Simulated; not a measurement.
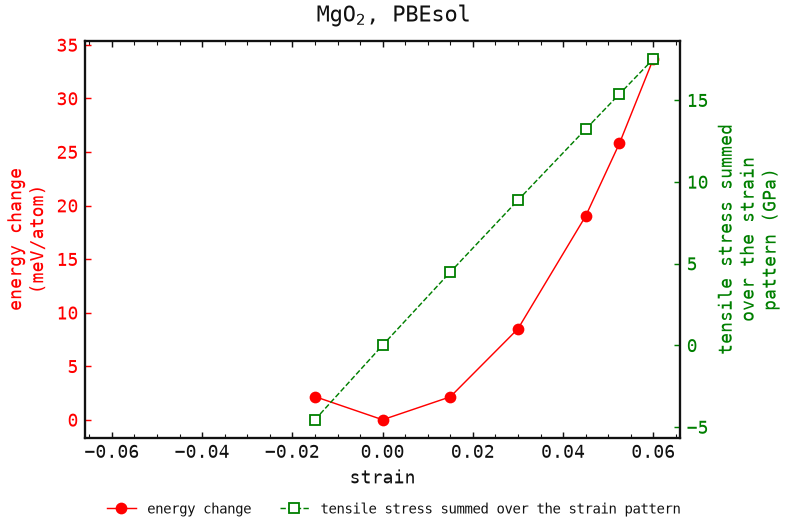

The figure shows the energy change and tensile stress summed over the strain pattern against strain for MgO₂, space group R-3m (No. 166).

The given structure:
```xyz
3
Lattice="1.6048 0.9265 3.4940 -1.6048 0.9265 3.4940 0.0000 -1.8530 3.4940" Properties=species:S:1:pos:R:3 pbc="T T T"
Mg    0.0000    0.0000    0.0000
O     0.0000    0.0000    4.4945
O     0.0000    0.0000    5.9874
```

Method: homogeneous strain of a crystal along one Voigt pattern with engineering shear, fractional coordinates fixed, by plane-wave density functional theory with PAW datasets, free energies less that of the undisturbed cell; scalar-relativistic. Level: PBEsol, no spin polarisation.

wave cutoff 420 eV; k mesh 12×12×12; occupations Gaussian; smearing width 0.05 eV; k shift (0, 0, 0) (mesh steps); start as given; strain pattern (1, -1, 0, 0, 0, 0) (xx yy zz yz xz xy with engineering shear).

The points at strain −0.0600, −0.0450 and −0.0300 are left out of the plot. What values does the calculation give there?

| strain | energy change (meV/atom) | tensile stress summed over the strain pattern (GPa) |
| --- | --- | --- |
| −0.0600 | 35.50 | −18.9 |
| −0.0450 | 19.77 | −14.0 |
| −0.0300 | 8.70 | −9.2 |

Limits of the calculation: reference crystal is not relaxed.

Cost: 10 of the runs behind this (PBEsol single point; inputs of 3 atoms) needed 3.6 to 12 s of wall time each (median 8.6 s), on one thread of Intel Xeon at 2.7 GHz. Launch command: `dft run input.yaml --threads 1 --pin off --max-ram 2560MiB --backend cpu --events-out ev --progress --plain --runs-dir out`. The hosts were shared with other jobs. The program was a development build.
